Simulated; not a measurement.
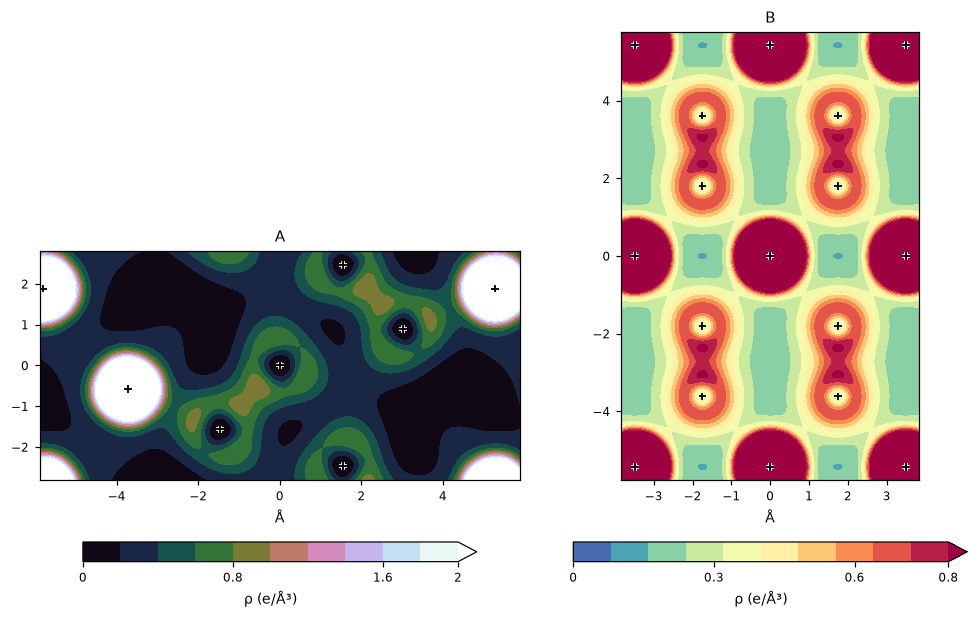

The valence charge density (pseudo) of 2 systems, each on a plane through atoms (crosses mark nuclei in the plane).

All numbers below come from DFT LDA, scalar-relativistic, plane waves, PAW.

System 1: P$_{2}$W, the (100) plane of the conventional cell. Space group Cmc2₁.

```yaml
crystal:
  lattice:
    - [3.13291, 0.00000, 0.00000]
    - [0.00000, 11.07802, 0.00000]
    - [0.00000, 0.00000, 4.93281]
  atoms:
    - { symbol: P, position: [0.00000, 0.43002, 0.11746] }
    - { symbol: P, position: [0.50000, 0.93002, 0.11746] }
    - { symbol: P, position: [0.00000, 0.56998, 0.61746] }
    - { symbol: P, position: [0.50000, 0.06998, 0.61746] }
    - { symbol: P, position: [0.00000, 0.29714, 0.79947] }
    - { symbol: P, position: [0.50000, 0.79714, 0.79947] }
    - { symbol: P, position: [0.00000, 0.70286, 0.29947] }
    - { symbol: P, position: [0.50000, 0.20286, 0.29947] }
    - { symbol: W, position: [0.00000, 0.09321, 0.00007] }
    - { symbol: W, position: [0.50000, 0.59321, 0.00007] }
    - { symbol: W, position: [0.00000, 0.90679, 0.50007] }
    - { symbol: W, position: [0.50000, 0.40679, 0.50007] }
```

System 2: ZrB$_{2}$, the (110) plane of the conventional cell. Space group P6/mmm.

```yaml
crystal:
  lattice:
    - [3.13270, 0.00000, 0.00000]
    - [-1.56635, 2.71300, 0.00000]
    - [0.00000, 0.00000, 3.48888]
  atoms:
    - { symbol: Zr, position: [0.00000, 0.00000, 0.00000] }
    - { symbol: B, position: [0.33333, 0.66667, 0.50000] }
    - { symbol: B, position: [0.66667, 0.33333, 0.50000] }
```

> Match each panel to its system.

Panel A is system 1, P$_{2}$W: the plane holds P and W. P–P (2.15 Å): ρ at the midpoint is about 0.86 e/Å³. Panel B is system 2, ZrB$_{2}$: the plane holds Zr and B. B–B (1.81 Å): ρ is about 0.75 e/Å³ halfway.

Run times: of two timed runs behind this (LDA cell relaxation; inputs of 3 to 6 atoms), the shorter needed 13 s of wall time and the longer 42 s, on 1 to 4 threads of Intel Xeon 6975P-C (Granite Rapids). Launch command of the longer: `dft run input.yaml --threads 4 --pin off --max-ram 10240MiB --backend cpu --events-out ev --progress --plain --runs-dir out`. The hosts were shared with other jobs. The program was a development build.
